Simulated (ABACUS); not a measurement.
Geometry relaxation, with input and output: YbP (part 1 of 2)

The run: geometry relaxation of YbP (2 atoms in the cell). Method and program: Kohn-Sham DFT of a periodic cell, RPBE with D3, PseudoDojo NC SR 0.4.1 PBE standard, lanthanides 3+ (f in core), no spin polarisation (ABACUS 3.10.1).

The structure derives from an entry of the Crystallography Open Database. It belongs to a series of runs on one base structure; here: dispersion = D3.

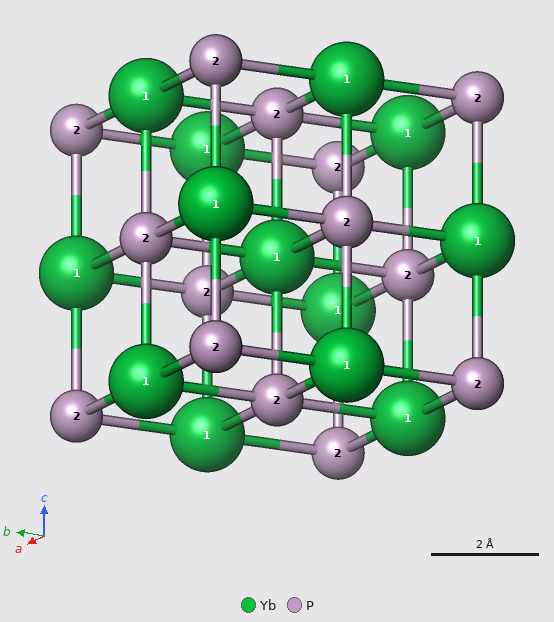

Figure 1. The starting structure (ball-and-stick view of the cell 4 times as large as that of the calculation, set on its symmetry axes, seen at an oblique angle; atoms are numbered from 1 in the order of the input). An atom can appear more than once, as a periodic image. Near neighbours in the periodic cell (some may lie outside the picture): Yb has 6 P at 2.78 Å; P has 6 Yb at 2.78 Å.

Summary:

```json
{"quantity": "outcome", "value": "converged"}
{"quantity": "space group (tolerance 0.01 Å)", "value": "Fm-3m (225)"}
{"quantity": "electrons treated", "value": "16"}
{"quantity": "free energy", "value": "−1461.1258 eV"}
{"quantity": "dispersion energy", "value": "−0.9478 eV"}
{"quantity": "Fermi energy", "value": "10.010 eV"}
{"quantity": "gap on the k-point mesh", "value": "none (metallic)"}
{"quantity": "pressure", "value": "0.00 GPa"}
{"quantity": "final volume", "value": "42.24 Å³"}
{"quantity": "largest force (length of the vector) at the end", "value": "under 0.001 eV/Å"}
{"quantity": "final cell", "value": "a = 3.909 Å, b = 3.909 Å, c = 3.909 Å, α = 60.00°, β = 60.00°, γ = 60.00°"}
{"quantity": "hardware", "value": "4 threads of Intel Xeon (Granite Rapids), 192 GiB of memory available, shared host"}
```

Notes:

Points of doubt noted for this run: f electrons in core.

The input:
```
INPUT_PARAMETERS
suffix              YbP
calculation         cell-relax
basis_type          pw
pseudo_dir          ./
symmetry            1
dft_functional      GGA_X_RPBE+GGA_C_PBE
ecutwfc             50
pseudo_rcut         10
nspin               1
nbands              12
ks_solver           dav
smearing_method     fd
smearing_sigma      0.00367493
scf_thr             1e-08
scf_nmax            100
mixing_type         broyden
mixing_beta         0.7
cal_force           1
cal_stress          1
vdw_method          d3_0
relax_nmax          60
force_thr_ev        0.02
relax_method        cg
out_stru            1
stress_thr          0.5
kpar                4
```

File STRU:
```
ATOMIC_SPECIES
Yb 173.0540 Yb.upf
P 30.9738 P.upf

LATTICE_CONSTANT
1.8897261246

LATTICE_VECTORS
0.0000000000 2.7757500000 2.7757500000
2.7757500000 0.0000000000 2.7757500000
2.7757500000 2.7757500000 0.0000000000

ATOMIC_POSITIONS
Cartesian

Yb
0.0
1
2.7757500000 2.7757500000 2.7757500000 1 1 1

P
0.0
1
0.0000000000 0.0000000000 0.0000000000 1 1 1
```

File KPT:
```
K_POINTS
0
Gamma
6 6 6 0 0 0
```

Launch command:
```bash
OMP_NUM_THREADS=1 mpirun -np 4 abacus > log
```

Log:
```
ABACUS v3.10.1

               Atomic-orbital Based Ab-initio Computation at UStc

 ------------------------------------------------------------------------------------

 READING GENERAL INFORMATION
                           global_out_dir = OUT.YbP/
                           global_in_card = INPUT
                               pseudo_dir = ./
                              orbital_dir =
                                    DSIZE = 4
                                    GSIZE = 1

 READING UNITCELL INFORMATION
                                    ntype = 2
                  lattice constant (Bohr) = 1.88973
              lattice constant (Angstrom) = 1

 READING ATOM TYPE 1
                               atom label = Yb
                      L=0, number of zeta = 1
                      L=1, number of zeta = 1
                      L=2, number of zeta = 1
             number of atom for this type = 1

 READING ATOM TYPE 2
                               atom label = P
                      L=0, number of zeta = 1
                      L=1, number of zeta = 1
                      L=2, number of zeta = 1
             number of atom for this type = 1

                        TOTAL ATOM NUMBER = 2
CARTESIAN COORDINATES ( UNIT =       1.889726124600 Bohr ).
    atom                   x                   y                   z     mag                  vx                  vy                  vz
tauc_Yb1            2.7757500000        2.7757500000        2.7757500000  0.0000        0.0000000000        0.0000000000        0.0000000000
tauc_P1            0.0000000000        0.0000000000        0.0000000000  0.0000        0.0000000000        0.0000000000        0.0000000000

                          Volume (Bohr^3) = 288.647
                             Volume (A^3) = 42.7731

 Lattice vectors: (Cartesian coordinate: in unit of a_0)
                   +0            +2.77575            +2.77575
             +2.77575                  +0            +2.77575
             +2.77575            +2.77575                  +0
 Reciprocal vectors: (Cartesian coordinate: in unit of 2 pi/a_0)
            -0.180131           +0.180131           +0.180131
            +0.180131           -0.180131           +0.180131
            +0.180131           +0.180131           -0.180131
 The esolver type has been set to : ksdft_pw

                PAO radial cut off (Bohr) = 10

 Read in pseudopotential file is Yb.upf
                     pseudopotential type = NC
          exchange-correlation functional = PBE
                 nonlocal core correction = 1
                        valence electrons = 11
                                     lmax = 3
                           number of zeta = 4
                     number of projectors = 8
                           L of projector = 0
                           L of projector = 0
                           L of projector = 1
                           L of projector = 1
                           L of projector = 2
                           L of projector = 2
                           L of projector = 3
                           L of projector = 3
 XC functional updated to : GGA_X_RPBE+GGA_C_PBE
          exchange-correlation functional = GGA_X_RPBE+GGA_C_PBE
                PAO radial cut off (Bohr) = 10

 Read in pseudopotential file is P.upf
                     pseudopotential type = NC
          exchange-correlation functional = PBE
                 nonlocal core correction = 1
                        valence electrons = 5
                                     lmax = 2
                           number of zeta = 2
                     number of projectors = 6
                           L of projector = 0
                           L of projector = 0
                           L of projector = 1
                           L of projector = 1
                           L of projector = 2
                           L of projector = 2
 XC functional updated to : GGA_X_RPBE+GGA_C_PBE
          exchange-correlation functional = GGA_X_RPBE+GGA_C_PBE
     initial pseudo atomic orbital number = 14

 SETUP THE ELECTRONS NUMBER
            electron number of element Yb = 11
      total electron number of element Yb = 11
             electron number of element P = 5
       total electron number of element P = 5
            AUTOSET number of electrons:  = 16
                           occupied bands = 8
                                   NBANDS = 12
                                   NLOCAL = 18

 SETUP THE PLANE WAVE BASIS
 energy cutoff for charge/potential (unit:Ry) = 200
            fft grid for charge/potential = [ 36, 36, 36 ]
                        fft grid division = [ 1, 1, 1 ]
        big fft grid for charge/potential = [ 36, 36, 36 ]
                                     nbxx = 46656
                                     nrxx = 46656

 SETUP PLANE WAVES FOR CHARGE/POTENTIAL
                    number of plane waves = 13803
                         number of sticks = 757

 PARALLEL PW FOR CHARGE/POTENTIAL
     PROC   COLUMNS(POT)             PW
        1            757          13803
 --------------- sum -------------------
        1            757          13803
                            number of |g| = 188
                                  max |g| = 18.0407
                                  min |g| = 0

----------- Double Check Mixing Parameters Begin ------------
mixing_type: broyden
mixing_beta: 0.7
mixing_gg0: 1
mixing_gg0_min: 0.1
mixing_ndim: 8
----------- Double Check Mixing Parameters End ------------

 LATTICE VECTORS: (CARTESIAN COORDINATE: IN UNIT OF A0)
                   +0            +2.77575            +2.77575
             +2.77575                  +0            +2.77575
             +2.77575            +2.77575                  +0
                       right hand lattice = 1
                                   NORM_A = 3.9255
                                   NORM_B = 3.9255
                                   NORM_C = 3.9255
                           ALPHA (DEGREE) = 60
                           BETA  (DEGREE) = 60
                           GAMMA (DEGREE) = 60

 The lattice vectors have been changed (STRU_SIMPLE.cif)

(for optimal symmetric configuration:)
                             BRAVAIS TYPE = 3
                     BRAVAIS LATTICE NAME = 03. Cubic F (face-centered)
                                    ibrav = 3
                                    IBRAV = 3
                                  BRAVAIS = FACE CENTERED CUBIC
                       LATTICE CONSTANT A = 5.5515
Original cell was already a primitive cell.
                        ROTATION MATRICES = 48
              PURE POINT GROUP OPERATIONS = 48
                   SPACE GROUP OPERATIONS = 48
                              POINT GROUP = O_h
               POINT GROUP IN SPACE GROUP = O_h

 SETUP K-POINTS
                                    nspin = 1
                   Input type of k points = Monkhorst-Pack(Gamma)
                                   nkstot = 216
                       right hand lattice = 1
(for reciprocal lattice: )
                             BRAVAIS TYPE = 2
                     BRAVAIS LATTICE NAME = 02. Cubic I (body-centered)
                                    ibrav = 2
                       right hand lattice = 1
(for k-lattice: )
                             BRAVAIS TYPE = 2
                     BRAVAIS LATTICE NAME = 02. Cubic I (body-centered)
                                    ibrav = 2
                       right hand lattice = 1
                        ROTATION MATRICES = 48
                               nkstot_ibz = 16
K-POINTS REDUCTION ACCORDING TO SYMMETRY
     IBZ    DIRECT_X    DIRECT_Y    DIRECT_Z  WEIGHT  ibz2bz
       1  0.00000000  0.00000000  0.00000000  0.0046       0
       2  0.16666667  0.16666667  0.16666667  0.0370       1
       3  0.33333333  0.33333333  0.33333333  0.0370       2
       4  0.50000000  0.50000000  0.50000000  0.0185       3
       5  0.16666667  0.16666667  0.00000000  0.0278       7
       6  0.33333333  0.33333333  0.16666667  0.1111       8
       7  0.50000000  0.50000000  0.33333333  0.1111       9
       8  0.50000000  0.33333333  0.33333333  0.1111      10
       9  0.33333333  0.16666667  0.16666667  0.0556      11
      10  0.33333333  0.33333333  0.00000000  0.0278      14
      11  0.50000000  0.50000000  0.16666667  0.1111      15
      12 -0.33333333  0.33333333  0.33333333  0.0556      16
      13  0.50000000  0.50000000  0.00000000  0.0139      21
      14  0.50000000  0.33333333  0.16666667  0.1111      51
      15  0.50000000  0.33333333 -0.33333333  0.1111      52
      16  0.50000000  0.33333333 -0.16666667  0.0556      58

                               nkstot now = 16
[... K-POINTS DIRECT COORDINATES: 16 rows ...]

           k-point number in this process = 4
       minimum distributed K point number = 4
[... stars of the k points ...]

[... K-POINTS CARTESIAN COORDINATES: 4 rows ...]

[... K-POINTS DIRECT COORDINATES: 4 rows ...]

 SETUP PLANE WAVES FOR WAVE FUNCTIONS
     energy cutoff for wavefunc (unit:Ry) = 50
              fft grid for wave functions = [ 36, 36, 36 ]
                    number of plane waves = 2109
                         number of sticks = 211

 PARALLEL PW FOR WAVE FUNCTIONS
     PROC   COLUMNS(POT)             PW
        1            211           2109
 --------------- sum -------------------
        1            211           2109

 SETUP NONLOCAL PSEUDOPOTENTIALS IN PLANE WAVE BASIS
 Yb non-local projectors:
 projector 1 L=0
 projector 2 L=0
 projector 3 L=1
 projector 4 L=1
 projector 5 L=2
 projector 6 L=2
 projector 7 L=3
 projector 8 L=3
 P non-local projectors:
 projector 1 L=0
 projector 2 L=0
 projector 3 L=1
 projector 4 L=1
 projector 5 L=2
 projector 6 L=2
      TOTAL NUMBER OF NONLOCAL PROJECTORS = 50

 Init Non-Local PseudoPotential table :
 Init Non-Local-Pseudopotential done.

                                     npwx = 1759

 Make real space PAO into reciprocal space.
       max mesh points in Pseudopotential = 1001
     dq(describe PAO in reciprocal space) = 0.01
                                    max q = 1422

 number of pseudo atomic orbitals for Yb is 4
WARNING: norm of atomic wavefunction # 3 of atomic type Yb is 0.998932, renormalized
WARNING: norm of atomic wavefunction # 4 of atomic type Yb is 0.999541, renormalized

 number of pseudo atomic orbitals for P is 2
WARNING: norm of atomic wavefunction # 2 of atomic type P is 0.999977, renormalized

 -------------------------------------------
 STEP OF RELAXATION : 1
 -------------------------------------------

DFT-D3 Dispersion correction parameters autoset
----------------------------------
 Parameters  Original   Autoset
----------------------------------
         s6    default     1.0000
         s8    default     0.5140
         a1    default     0.8720
         a2    default     1.0000
----------------------------------
XC functional: GGA_X_RPBE+GGA_C_PBE
                                 init_chg = atomic

 PW ALGORITHM --------------- ION=   1  ELEC=   1--------------------------------
 Notice: Threshold on eigenvalues was too large.
 hsover_error=0.16 > DRHO=0.116864
 Origin diag ethr = 0.01
 New diag ethr = 0.000730403

 Density error is 0.118751496911
                          Error Threshold = 0.000730403116093
----------------------------------------------------------
     Energy           Rydberg                 eV
----------------------------------------------------------
 E_KohnSham     -107.3587609925      -1460.6908797176
 E_Harris       -108.0997851098      -1470.7730300683
 E_Fermi        0.7125576770         9.6948445609
----------------------------------------------------------

 PW ALGORITHM --------------- ION=   1  ELEC=   2--------------------------------

 Density error is 0.0124957571812
                          Error Threshold = 0.000742196855693
----------------------------------------------------------
     Energy           Rydberg                 eV
----------------------------------------------------------
 E_KohnSham     -107.3875146109      -1461.0820927663
 E_Harris       -107.1917722659      -1458.4188815348
 E_Fermi        0.7271033039         9.8927479679
----------------------------------------------------------

 PW ALGORITHM --------------- ION=   1  ELEC=   3--------------------------------

 Density error is 0.000654861154206
                          Error Threshold = 7.80984823826e-05
----------------------------------------------------------
     Energy           Rydberg                 eV
----------------------------------------------------------
 E_KohnSham     -107.3905068911      -1461.1228048277
 E_Harris       -107.4082841226      -1461.3646764707
 E_Fermi        0.7231120683         9.8384444210
----------------------------------------------------------

 PW ALGORITHM --------------- ION=   1  ELEC=   4--------------------------------

 Density error is 2.50599533266e-06
                          Error Threshold = 4.09288221379e-06
----------------------------------------------------------
     Energy           Rydberg                 eV
----------------------------------------------------------
 E_KohnSham     -107.3905881628      -1461.1239105859
 E_Harris       -107.3936346059      -1461.1653595699
 E_Fermi        0.7253967886         9.8695296365
----------------------------------------------------------

 PW ALGORITHM --------------- ION=   1  ELEC=   5--------------------------------

 Density error is 5.53218327246e-07
                          Error Threshold = 1.56624708291e-08
----------------------------------------------------------
     Energy           Rydberg                 eV
----------------------------------------------------------
 E_KohnSham     -107.3905898662      -1461.1239337615
 E_Harris       -107.3912907830      -1461.1334702242
 E_Fermi        0.7253917502         9.8694610854
----------------------------------------------------------

 PW ALGORITHM --------------- ION=   1  ELEC=   6--------------------------------

 Density error is 6.74150125921e-08
                          Error Threshold = 3.45761454529e-09
----------------------------------------------------------
     Energy           Rydberg                 eV
----------------------------------------------------------
 E_KohnSham     -107.3905899833      -1461.1239353544
 E_Harris       -107.3898813923      -1461.1142944790
 E_Fermi        0.7254113995         9.8697284278
----------------------------------------------------------

 PW ALGORITHM --------------- ION=   1  ELEC=   7--------------------------------
```
